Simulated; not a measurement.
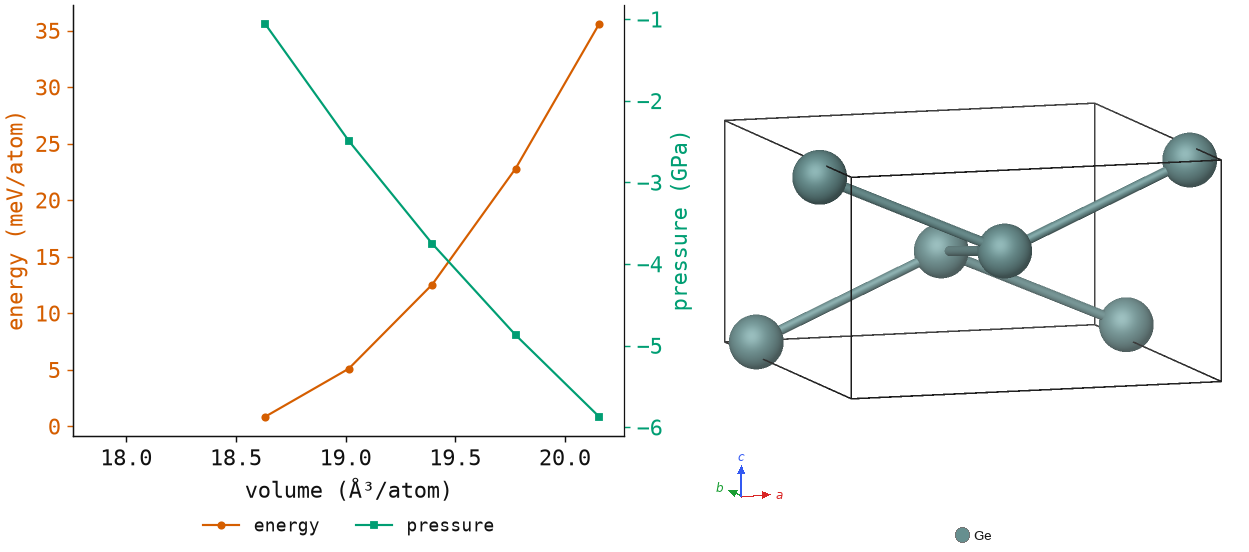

The picture above shows the energy and pressure against volume for Ge, space group Imma (No. 74). The conventional cell is drawn beside the plot.

Cell as given: a = 3.914 Å, b = 3.914 Å, c = 3.914 Å, α = 100.77°, β = 94.74°, γ = 136.93°; 2 atoms.

Method: plane-wave DFT, no spin polarisation; energies at scaled volumes of the given cell, shape and fractions fixed, counted from the fit's minimum, third-order Birch-Murnaghan fit. Level: PBEsol.

k mesh 11×11×11; occupations Fermi–Dirac; smearing width 0.05 eV; potentials built-in PAW; wave cutoff 420 eV; density cutoff 1680 eV.

The points at volume 17.87 Å³/atom and 18.25 Å³/atom are left out of the plot. What values does the calculation give there?

```json
{"volume (Å³/atom)": "17.87", "energy (meV/atom)": "3.63", "pressure (GPa)": "2.36"}
{"volume (Å³/atom)": "18.25", "energy (meV/atom)": "0.21", "pressure (GPa)": "0.55"}
```

Keep in mind: the atomic fractions, and in a volume scan the shape, are frozen while scaling, which makes layered, chain and framework solids too stiff.

Time and hardware: the PBEsol equation of state behind this (2 atoms in its input) took 8.8 s of wall time on 2 threads of AMD EPYC 9R45 (Zen 5). The host was shared with other jobs. The program was a development build.
